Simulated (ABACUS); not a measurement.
# Electronic-structure run of HfO$_{2}$ (part 1 of 2)

System: HfO$_{2}$ (6 atoms in the cell).
Method: Kohn-Sham DFT of a periodic cell, r2SCAN, SG15 ONCV 1.2 PBE, no spin polarisation (ABACUS 3.10.1).

The structure derives from a Materials Project entry.

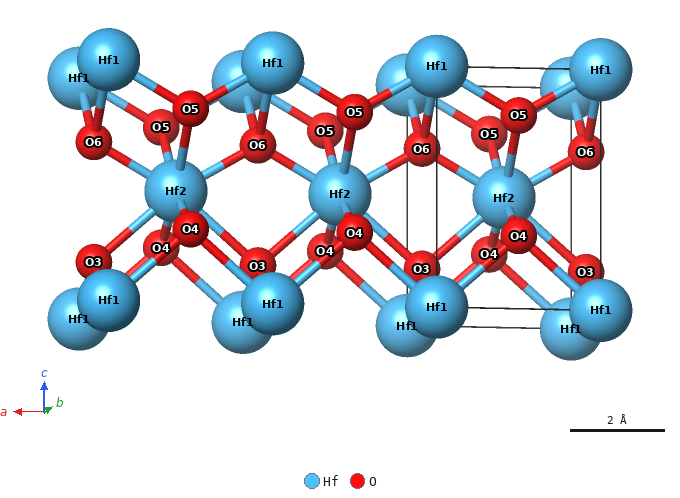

**Figure 1.** The structure (ball-and-stick view of the cell of the calculation, repeated 3 × 1 × 1, seen at an oblique angle; atoms are numbered from 1 in the order of the input). An atom can appear more than once, as a periodic image.

## The input
```
INPUT_PARAMETERS
suffix              HfO2
calculation         scf
basis_type          pw
pseudo_dir          ./
symmetry            1
dft_functional      MGGA_X_R2SCAN+MGGA_C_R2SCAN
ecutwfc             97
pseudo_rcut         7
nspin               1
nbands              52
ks_solver           dav
smearing_method     fd
smearing_sigma      0.00367493
scf_thr             1e-08
scf_nmax            100
mixing_type         broyden
mixing_beta         0.7
cal_force           1
cal_stress          1
mixing_tau          1
out_chg             1
out_pot             2
out_elf             1
```

## File STRU
```
ATOMIC_SPECIES
Hf 178.4900 Hf_ONCV_PBE-1.2.upf
O 15.9990 O_ONCV_PBE-1.2.upf

LATTICE_CONSTANT
1.8897261246

LATTICE_VECTORS
3.5580193300 0.0000000000 0.0000000000
0.0000000000 3.5580193300 0.0000000000
0.0000000000 0.0000000000 5.1718612100

ATOMIC_POSITIONS
Direct

Hf
0.0
2
0.0000000000 0.0000000000 0.0000000000 1 1 1
0.5000000000 0.5000000000 0.5000000000 1 1 1

O
0.0
4
0.0000000000 0.5000000000 0.1972078800 1 1 1
0.5000000000 0.0000000000 0.3027921200 1 1 1
0.5000000000 0.0000000000 0.8027921200 1 1 1
0.0000000000 0.5000000000 0.6972078800 1 1 1
```

## File KPT
```
K_POINTS
0
Gamma
5 5 3 0 0 0
```

Machine: 4 threads of Intel Xeon @ 2.90GHz (Ice Lake), 32 GiB of memory available, shared host.

Run as:
```bash
OMP_NUM_THREADS=1 mpirun -np 4 abacus > log
```

## What the program printed
```
ABACUS v3.10.1

               Atomic-orbital Based Ab-initio Computation at UStc

 ------------------------------------------------------------------------------------

 READING GENERAL INFORMATION
                           global_out_dir = OUT.HfO2/
                           global_in_card = INPUT
                               pseudo_dir = ./
                              orbital_dir =
                                    DSIZE = 4
                                    GSIZE = 1

 READING UNITCELL INFORMATION
                                    ntype = 2
                  lattice constant (Bohr) = 1.88973
              lattice constant (Angstrom) = 1

 READING ATOM TYPE 1
                               atom label = Hf
                      L=0, number of zeta = 1
                      L=1, number of zeta = 1
                      L=2, number of zeta = 1
             number of atom for this type = 2

 READING ATOM TYPE 2
                               atom label = O
                      L=0, number of zeta = 1
                      L=1, number of zeta = 1
                      L=2, number of zeta = 1
             number of atom for this type = 4

                        TOTAL ATOM NUMBER = 6
DIRECT COORDINATES
    atom                   x                   y                   z     mag                  vx                  vy                  vz
taud_Hf1            0.0000000000        0.0000000000        0.0000000000  0.0000        0.0000000000        0.0000000000        0.0000000000
taud_Hf2            0.5000000000        0.5000000000        0.5000000000  0.0000        0.0000000000        0.0000000000        0.0000000000
taud_O1            0.0000000000        0.5000000000        0.1972078800  0.0000        0.0000000000        0.0000000000        0.0000000000
taud_O2            0.5000000000        0.0000000000        0.3027921200  0.0000        0.0000000000        0.0000000000        0.0000000000
taud_O3            0.5000000000        0.0000000000        0.8027921200  0.0000        0.0000000000        0.0000000000        0.0000000000
taud_O4            0.0000000000        0.5000000000        0.6972078800  0.0000        0.0000000000        0.0000000000        0.0000000000

                          Volume (Bohr^3) = 441.835
                             Volume (A^3) = 65.4731

 Lattice vectors: (Cartesian coordinate: in unit of a_0)
             +3.55802                  +0                  +0
                   +0            +3.55802                  +0
                   +0                  +0            +5.17186
 Reciprocal vectors: (Cartesian coordinate: in unit of 2 pi/a_0)
            +0.281055                  -0                  +0
                   -0           +0.281055                  -0
                   +0                  -0           +0.193354
 The esolver type has been set to : ksdft_pw

                PAO radial cut off (Bohr) = 7

 Read in pseudopotential file is Hf_ONCV_PBE-1.2.upf
                     pseudopotential type = NC
          exchange-correlation functional = PBE
                 nonlocal core correction = 0
                        valence electrons = 26
                                     lmax = 3
                           number of zeta = 0
                     number of projectors = 8
                           L of projector = 0
                           L of projector = 0
                           L of projector = 1
                           L of projector = 1
                           L of projector = 2
                           L of projector = 2
                           L of projector = 3
                           L of projector = 3
 XC functional updated to : MGGA_X_R2SCAN+MGGA_C_R2SCAN
          exchange-correlation functional = MGGA_X_R2SCAN+MGGA_C_R2SCAN
                PAO radial cut off (Bohr) = 7

 Read in pseudopotential file is O_ONCV_PBE-1.2.upf
                     pseudopotential type = NC
          exchange-correlation functional = PBE
                 nonlocal core correction = 0
                        valence electrons = 6
                                     lmax = 1
                           number of zeta = 0
                     number of projectors = 4
                           L of projector = 0
                           L of projector = 0
                           L of projector = 1
                           L of projector = 1
 XC functional updated to : MGGA_X_R2SCAN+MGGA_C_R2SCAN
          exchange-correlation functional = MGGA_X_R2SCAN+MGGA_C_R2SCAN
     initial pseudo atomic orbital number = 0

 SETUP THE ELECTRONS NUMBER
            electron number of element Hf = 26
      total electron number of element Hf = 52
             electron number of element O = 6
       total electron number of element O = 24
            AUTOSET number of electrons:  = 76
                           occupied bands = 38
                                   NBANDS = 52
                                   NLOCAL = 54

%%%%%%%%%%%%%%%%%%%%%%%%%%%%%%%%%%%%%%%%%%%%%%%%%%%%%%%%%%%%%%%%%%%%%%%%%%%%%%%%%%%%%%%%%%%%%%%%%%%%%%%%%%
 Warning: the number of valence electrons in pseudopotential > 4 for Hf: [Xe] 4f14 5d2 6s2
 Pseudopotentials with additional electrons can yield (more) accurate outcomes, but may be less efficient.
 If you're confident that your chosen pseudopotential is appropriate, you can safely ignore this warning.
%%%%%%%%%%%%%%%%%%%%%%%%%%%%%%%%%%%%%%%%%%%%%%%%%%%%%%%%%%%%%%%%%%%%%%%%%%%%%%%%%%%%%%%%%%%%%%%%%%%%%%%%%%

 SETUP THE PLANE WAVE BASIS
 energy cutoff for charge/potential (unit:Ry) = 388
            fft grid for charge/potential = [ 45, 45, 64 ]
                        fft grid division = [ 1, 1, 1 ]
        big fft grid for charge/potential = [ 45, 45, 64 ]
                                     nbxx = 32400
                                     nrxx = 32400

 SETUP PLANE WAVES FOR CHARGE/POTENTIAL
                    number of plane waves = 56937
                         number of sticks = 1389

 PARALLEL PW FOR CHARGE/POTENTIAL
     PROC   COLUMNS(POT)             PW
        1            347          14235
        2            348          14236
        3            347          14231
        4            347          14235
 --------------- sum -------------------
        4           1389          56937
                            number of |g| = 3032
                                  max |g| = 35.0876
                                  min |g| = 0.0789921

----------- Double Check Mixing Parameters Begin ------------
mixing_type: broyden
mixing_beta: 0.7
mixing_gg0: 1
mixing_gg0_min: 0.1
mixing_ndim: 8
----------- Double Check Mixing Parameters End ------------

 LATTICE VECTORS: (CARTESIAN COORDINATE: IN UNIT OF A0)
             +3.55802                  +0                  +0
                   +0            +3.55802                  +0
                   +0                  +0            +5.17186
                       right hand lattice = 1
                                   NORM_A = 3.55802
                                   NORM_B = 3.55802
                                   NORM_C = 5.17186
                           ALPHA (DEGREE) = 90
                           BETA  (DEGREE) = 90
                           GAMMA (DEGREE) = 90

 The lattice vectors have been changed (STRU_SIMPLE.cif)

(for optimal symmetric configuration:)
                             BRAVAIS TYPE = 5
                     BRAVAIS LATTICE NAME = 05. Tetrogonal P (simple)
                                    ibrav = 5
                                    IBRAV = 5
                                  BRAVAIS = SIMPLE TETROGONAL CELL
                       LATTICE CONSTANT A = 3.55802
                                C/A RATIO = 1.45358
Original cell was already a primitive cell.
                        ROTATION MATRICES = 16
              PURE POINT GROUP OPERATIONS = 8
                   SPACE GROUP OPERATIONS = 16
                                       C2 = 3
                                       C3 = 0
                                       C4 = 0
                                       C6 = 0
                                       S1 = 2
                                       S3 = 0
                                       S4 = 2
                                       S6 = 0
                              POINT GROUP = D_2d
               POINT GROUP IN SPACE GROUP = D_4h

 SETUP K-POINTS
                                    nspin = 1
                   Input type of k points = Monkhorst-Pack(Gamma)
                                   nkstot = 75
                       right hand lattice = 1
(for reciprocal lattice: )
                             BRAVAIS TYPE = 5
                     BRAVAIS LATTICE NAME = 05. Tetrogonal P (simple)
                                    ibrav = 5
                       right hand lattice = 1
(for k-lattice: )
                             BRAVAIS TYPE = 5
                     BRAVAIS LATTICE NAME = 05. Tetrogonal P (simple)
                                    ibrav = 5
                       right hand lattice = 1
                        ROTATION MATRICES = 16
                               nkstot_ibz = 12
K-POINTS REDUCTION ACCORDING TO SYMMETRY
     IBZ    DIRECT_X    DIRECT_Y    DIRECT_Z  WEIGHT  ibz2bz
       1  0.00000000  0.00000000  0.00000000  0.0133       0
       2  0.20000000  0.00000000  0.00000000  0.0533       1
       3  0.40000000  0.00000000  0.00000000  0.0533       2
       4  0.20000000  0.20000000  0.00000000  0.0533       6
       5  0.40000000  0.20000000  0.00000000  0.1067       7
       6  0.40000000  0.40000000  0.00000000  0.0533      12
       7  0.00000000  0.00000000  0.33333333  0.0267      25
       8  0.20000000  0.00000000  0.33333333  0.1067      26
       9  0.40000000  0.00000000  0.33333333  0.1067      27
      10  0.20000000  0.20000000  0.33333333  0.1067      31
      11  0.40000000  0.20000000  0.33333333  0.2133      32
      12  0.40000000  0.40000000  0.33333333  0.1067      37

                               nkstot now = 12
[... K-POINTS DIRECT COORDINATES: 12 rows ...]

           k-point number in this process = 12
       minimum distributed K point number = 12
[... stars of the k points ...]

[... K-POINTS CARTESIAN COORDINATES: 12 rows ...]

[... K-POINTS DIRECT COORDINATES: 12 rows ...]

 SETUP PLANE WAVES FOR WAVE FUNCTIONS
     energy cutoff for wavefunc (unit:Ry) = 97
              fft grid for wave functions = [ 45, 45, 64 ]
                    number of plane waves = 8433
                         number of sticks = 385

 PARALLEL PW FOR WAVE FUNCTIONS
     PROC   COLUMNS(POT)             PW
        1             96           2108
        2             97           2111
        3             96           2106
        4             96           2108
 --------------- sum -------------------
        4            385           8433

 SETUP NONLOCAL PSEUDOPOTENTIALS IN PLANE WAVE BASIS
 Hf non-local projectors:
 projector 1 L=0
 projector 2 L=0
 projector 3 L=1
 projector 4 L=1
 projector 5 L=2
 projector 6 L=2
 projector 7 L=3
 projector 8 L=3
 O non-local projectors:
 projector 1 L=0
 projector 2 L=0
 projector 3 L=1
 projector 4 L=1
      TOTAL NUMBER OF NONLOCAL PROJECTORS = 96

 Init Non-Local PseudoPotential table :
 Init Non-Local-Pseudopotential done.

                                     npwx = 1805

 -------------------------------------------
 SELF-CONSISTENT
 -------------------------------------------
                                 init_chg = atomic

 PW ALGORITHM --------------- ION=   1  ELEC=   1--------------------------------

 Density error is 2.03550255018
                          Error Threshold = 0.01
----------------------------------------------------------
     Energy           Rydberg                 eV
----------------------------------------------------------
 E_KohnSham     -1020.1310160748     -13879.5945251468
 E_Harris       -1026.3548373267     -13964.2739575068
 E_Fermi        1.3911690958         18.9278265844
----------------------------------------------------------

 PW ALGORITHM --------------- ION=   1  ELEC=   2--------------------------------

 Density error is 1.51826833021
                          Error Threshold = 0.00267829282919
----------------------------------------------------------
     Energy           Rydberg                 eV
----------------------------------------------------------
 E_KohnSham     -1020.7831369264     -13888.4670845126
 E_Harris       -1010.2494910733     -13745.1494801973
 E_Fermi        1.5006479634         20.4173629946
----------------------------------------------------------

 PW ALGORITHM --------------- ION=   1  ELEC=   3--------------------------------

 Density error is 0.0392344724555
                          Error Threshold = 0.00199772148711
----------------------------------------------------------
     Energy           Rydberg                 eV
----------------------------------------------------------
 E_KohnSham     -1021.2020891637     -13894.1672221304
 E_Harris       -1021.1713118881     -13893.7484758129
 E_Fermi        1.3994804215         19.0409079712
----------------------------------------------------------

 PW ALGORITHM --------------- ION=   1  ELEC=   4--------------------------------

 Density error is 0.00244853406625
                          Error Threshold = 5.16243058625e-05
----------------------------------------------------------
     Energy           Rydberg                 eV
----------------------------------------------------------
 E_KohnSham     -1021.2131833592     -13894.3181664041
 E_Harris       -1021.4254776144     -13897.2065779272
 E_Fermi        1.3993648922         19.0393361146
----------------------------------------------------------

 PW ALGORITHM --------------- ION=   1  ELEC=   5--------------------------------

 Density error is 0.000601502623423
                          Error Threshold = 3.22175535033e-06
----------------------------------------------------------
     Energy           Rydberg                 eV
```
